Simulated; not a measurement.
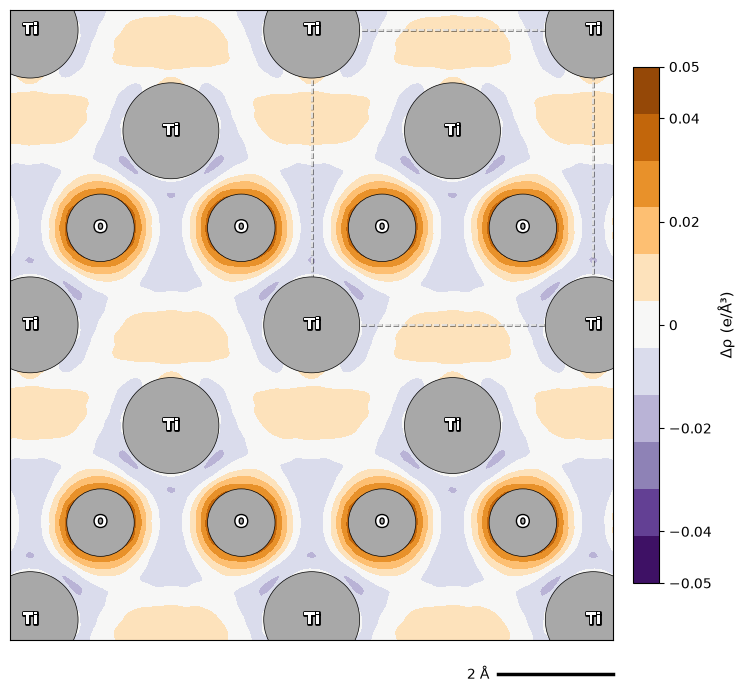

Ti$_{3}$O. Difference of the valence pseudo-densities of two functionals at the same geometry, on the (11̄0) plane of the calculation cell: r2SCAN less PBEsol.

Space group P6₃/mcm; a structure taken from a database or generated by program, which may or may not match a known phase; computed without spin polarisation.

Both computed with an electronic-structure code (plane waves, PAW), on the same k-point mesh. Grey discs cover the atomic cores.

```yaml
crystal:
  lattice:
    - [5.13050, 0.00000, 0.00000]
    - [-2.56525, 4.44314, 0.00000]
    - [0.00000, 0.00000, 4.90075]
  atoms:
    - { symbol: Ti, position: [0.00000, 0.67080, 0.75000] }
    - { symbol: Ti, position: [0.00000, 0.32920, 0.25000] }
    - { symbol: Ti, position: [0.67080, 0.00000, 0.75000] }
    - { symbol: Ti, position: [0.67080, 0.67080, 0.25000] }
    - { symbol: Ti, position: [0.32920, 0.32920, 0.75000] }
    - { symbol: Ti, position: [0.32920, 0.00000, 0.25000] }
    - { symbol: O, position: [0.00000, 0.00000, 0.50000] }
    - { symbol: O, position: [0.00000, 0.00000, 0.00000] }
```

What does the difference map show?

Against PBEsol, r2SCAN gives less density around Ti (−0.006 e/Å³ on average at 1.1 Å from the nucleus), more density around O (+0.019 e/Å³ on average at 0.7 Å from the nucleus), more density in the space between the atoms (+0.005 e/Å³ on average) and a change of −0.011 e/Å³ at the midpoint of Ti–O.

Wall-clock times with 8 atoms in the input: PBEsol single point, 2.8 min; r2SCAN single point, 4.4 min. They ran on one thread of Arm Neoverse V2. Launch command: `dft run input.yaml --threads 1 --pin off --max-ram 2560MiB --backend cpu --events-out ev --progress --plain --runs-dir out`. The times give a sense of scale, and aren't a controlled comparison. The hosts were shared, and the program was a development build.
